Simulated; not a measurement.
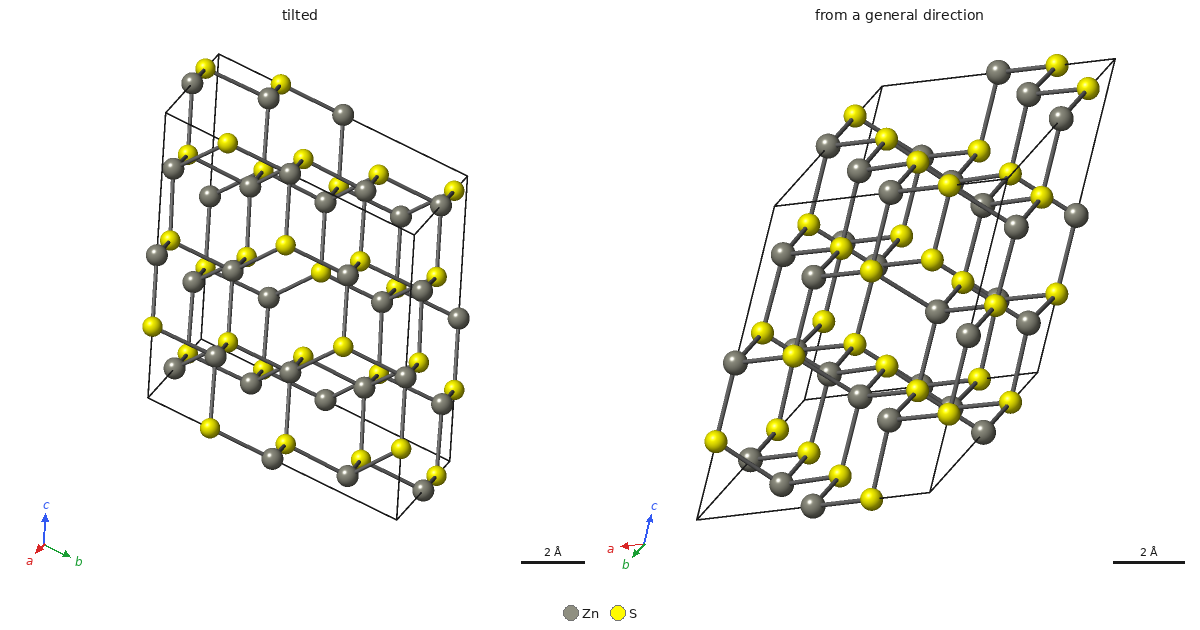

Shown here is a ball-and-stick view of the crystal, taken slightly off an axis and from a general direction. The lines enclose the supercell; boundary atoms appear with their images. The host is ZnS, in a cell of 32 sites, and the cell is neutral.

### What kind of defect was put in?

A zinc vacancy. Around the empty site lie four S at about 2.3 Å.

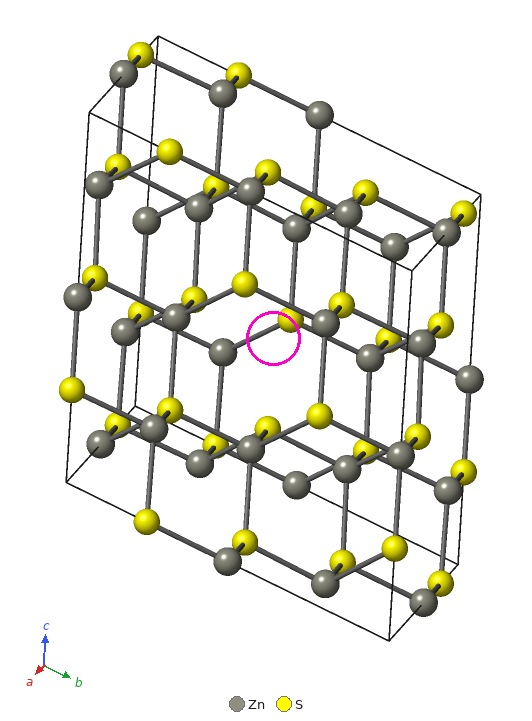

The same cell with a ring at the defect's site.

The atoms were relaxed in the host's cell with DFT PBEsol, scalar-relativistic, plane waves, PAW.

Time and hardware: the PBEsol relaxation behind this (31 atoms in its input) needed 62 s on 4 threads of Arm Neoverse V2, with a peak memory of 2.1 GiB. The machine was shared with other jobs. The program was a development build.
